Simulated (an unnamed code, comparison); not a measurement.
System: Pd₃Bi₂Se₂ (monoclinic parkerite-type), space group C2/m (No. 12).

Calculation (unnamed code): density functional and related methods for the ideal system with static nuclei, beside a published experiment.

measurement temperature 296 K; method PBE; wave cutoff 420 eV; k mesh 6x6x6.

The measurement: single-crystal XRD; bulk crystal.

What does the calculation give for the comparison of calculated and measured values of the lattice constant? The cases: a; b; c.

The mean deviation, computed less measured, is 0.17 Å and the mean absolute deviation 0.17 Å; every computed value is too high. The largest miss is that of a: 11.99 computed against 11.74 Å measured. The values, computed (measured): a 11.99 (11.74); b 8.57 (8.43); c 8.53 (8.42).

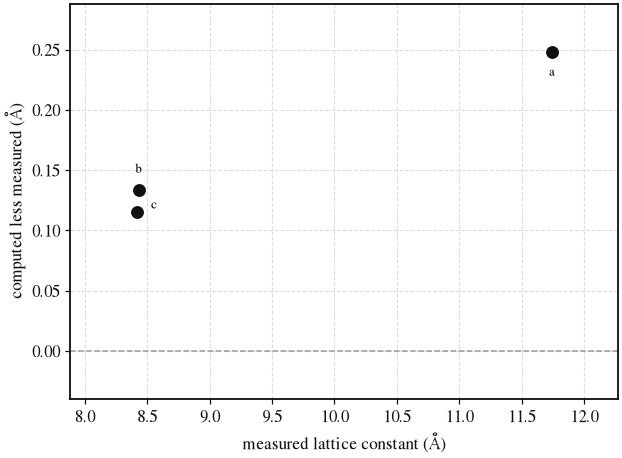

The deviations are plotted against the measured values.

Notes kept with the whole set of runs made for this paper; some concern runs or levels that aren't shown here:
- Cells, moduli and phonons were computed without spin-orbit coupling.

Timing: 6 of the runs behind this (unnamed code; inputs of 14 atoms) took 11 s to 5.7 min of wall time each (median 3.9 min), on 8 threads of Arm Neoverse V1. The hosts were shared with other jobs. The unnamed code was a development build.
